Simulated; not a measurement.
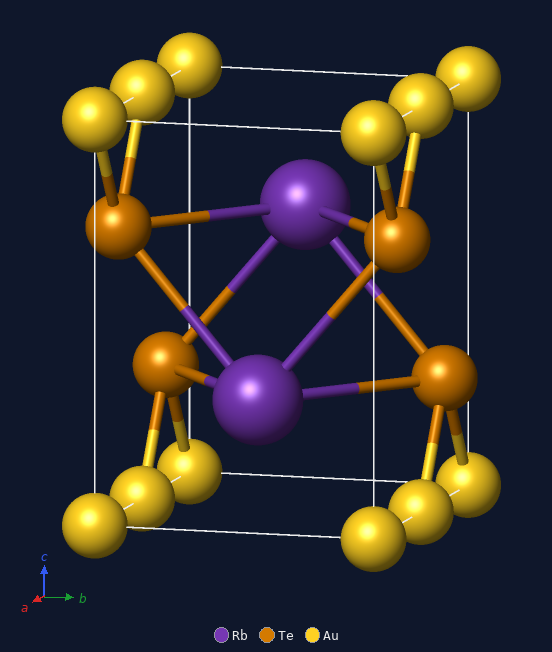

Drawn in the ball-and-stick manner and seen slightly off an axis. The conventional unit cell is drawn as a box.

Cell parameters: a = 5.91 Å, b = 5.06 Å, c = 7.18 Å, α = 90.00°, β = 90.00°, γ = 90.00°.

Q: What is the chemical formula?

A: RbTeAu. The cell holds 2 Rb, 2 Te, 2 Au, counting shared atoms by their share.

Q: What is the Hermann-Mauguin symbol of the space group?

A: Pmma (No. 51), with Rb on 2f, Te on 2e and Au on 2a.

Q: How do the bonded atoms link up through the crystal?

A: With all bonds counted the structure is a three-dimensional framework. Leaving out the bonds to Rb, what remains is TeAu chains along [100].

The structure comes from a structure as deposited in the Crystallography Open Database. Earlier steps of the study may have refined or changed the cell and positions. It was set up as input for a calculation with the program.

Run time: the PBE+D3(BJ)+ATM fixed-volume relaxation behind this (6 atoms in its input) was stopped at its time limit after 23 s of wall time on one thread (processor not recorded). The program was a development build.
